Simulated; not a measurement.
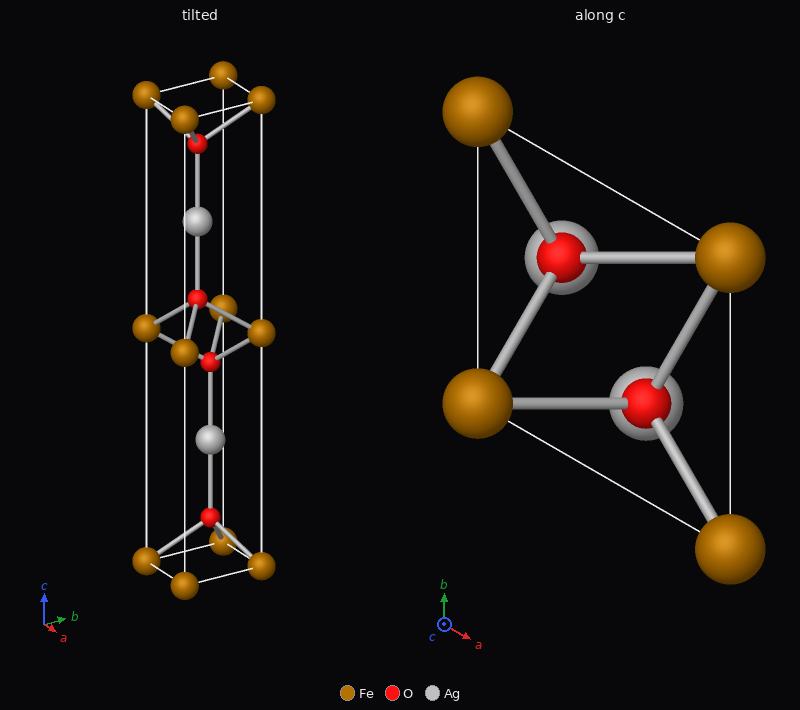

The structure above is drawn in ball-and-stick style and viewed slightly off an axis and along the c axis. The edges of the conventional unit cell are marked. Cell: a = 3.07 Å, b = 3.07 Å, c = 12.52 Å, α = 90.00°, β = 90.00°, γ = 120.00°.

About the cell: it is a structure as deposited in the Crystallography Open Database, scaled to 103.1 % of the listed volume, and it is unrelaxed. A calculation with the program used it as input.

Characterise what is shown.

Answer. The solid is FeAgO₂. Space group P6_3/mmc (No. 194), lattice primitive hexagonal. The prototype is delafossite (2H) type. In the cell are 2 Fe, 2 Ag, 4 O, which makes 2 formula units. Fe bonds to six O in a distorted octahedral arrangement at about 2.1 Å. O is coordinated by three Fe and one Ag in a distorted tetrahedral arrangement (about 2.1 Å to Fe, 2.1 Å to Ag). Ag bonds to two O in a linear arrangement at about 2.1 Å. Some metal-metal contacts may not be counted. The bonds build a three-dimensional framework.

The numbers come from DFT, PAW plane waves, PBE, using a kinetic-energy cutoff of 420 eV, a 9×9×2 grid in reciprocal space, Fermi-Dirac smearing of 0.1 eV, collinear spins.

Which atoms carry magnetic moments in this run, and how do they order?

Answer. The state reached is antiferromagnetic. Sizes: Fe 3.6 μB; net moment 0.0 μB in the run's cell of 8 atoms.

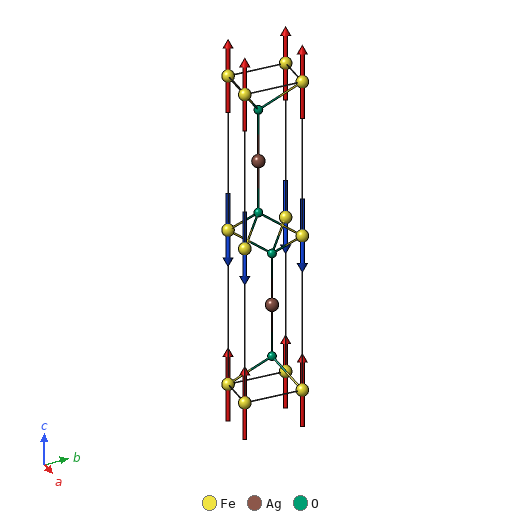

Site moments above 0.25 μB as arrows, small induced ones on non-metal atoms left out (red along the largest or up, blue against, purple across). The run's cell of 8 atoms is drawn.

What does the calculation say: metal or gapped?

Answer. No gap: in this calculation bands cross the Fermi level.

What are the atomic charges by Bader's partition?

Answer. Fe +1.69 e; Ag +0.50 e; O -1.10 e.

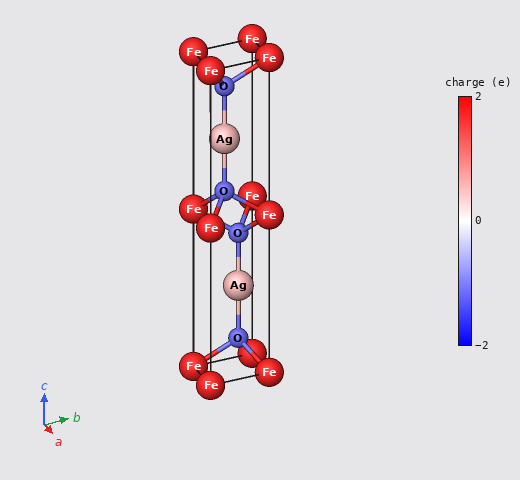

The atoms coloured by those charges. The run's cell of 8 atoms is drawn.

Is the structure relaxed at this level of theory?

Answer. No. The largest force is 0.14 eV/Å, on O. The pressure is -1.0 GPa. The stress isn't hydrostatic: its largest component is 1.6 GPa in size.

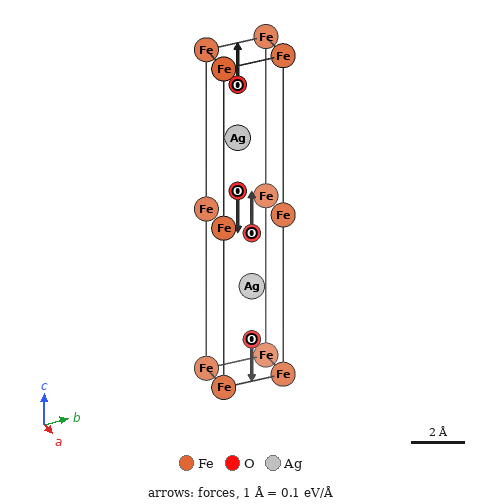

The forces as arrows. The run's cell of 8 atoms is drawn.

Time and hardware: the run behind this (8 atoms in its input) needed 3.4 min on one thread (processor not recorded). The program was a development build.
